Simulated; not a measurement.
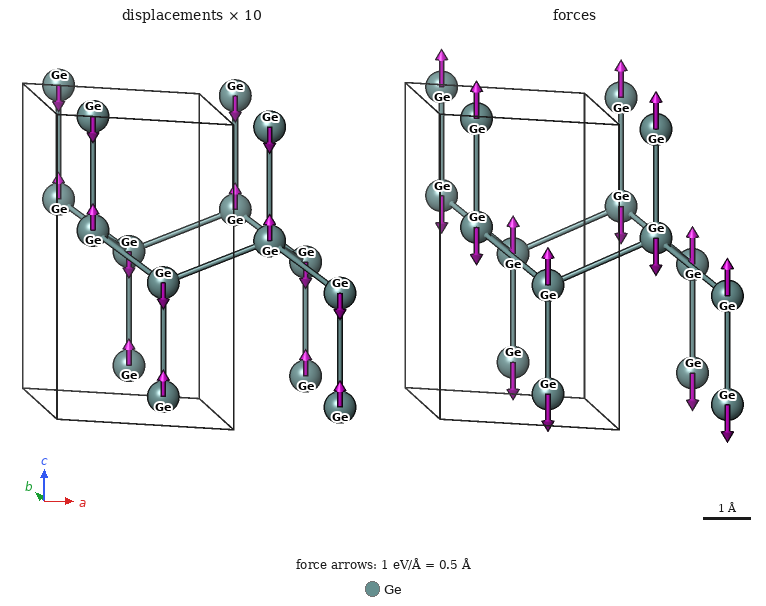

Left: a symmetric starting cell of Ge, with purple arrows for the displacements applied to it (without the part that the change of the cell carries along). Right: the displaced structure with the computed forces. Besides, the cell is strained by +0.1 % along c and +1.6 % across it (volume +3.2 %). Style: ball-and-stick. Shown: the cell of the calculation, repeated 2 × 2 × 1 with one cell outlined, slightly off an axis.

Theory: DFT PBE, scalar-relativistic, plane waves, PAW. Settings: plane-wave cutoff 420 eV; k-point mesh 12 × 12 × 6; occupations gaussian; smearing width 0.1 eV; no spin polarisation.

Question: Where do the forces point?

Answer: Atoms are displaced by 0.06 Å relative to the cell. No relaxation follows. The starting cell wasn't computed here and needn't be at equilibrium, so pressure and forces aren't due to the change alone. Near-neighbour distances before and after: Ge–Ge 2.469 → 2.351 Å, Ge–Ge 2.453 → 2.530 Å. The space group stays P6_3/mmc (No. 194). The pressure is 1.3 GPa (not all of it need come from the change, since the unchanged cell can be under pressure at this level too). The principal stresses (compression positive) are 7.6 GPa along c and −1.8 GPa across it. The largest forces, 1.7 eV/Å, act on 4 Ge atoms of the calculation's cell. The forces point straight back along the displacements (cosine −1.00).

Timing: the PBE single point behind this (4 atoms in its input) took 14 s of wall time on one thread (processor not recorded). The command was `dft run input.yaml --threads 1 --pin off --max-ram 1331MiB --backend cpu --events-out ev --progress --plain --runs-dir out`. The program was a development build.
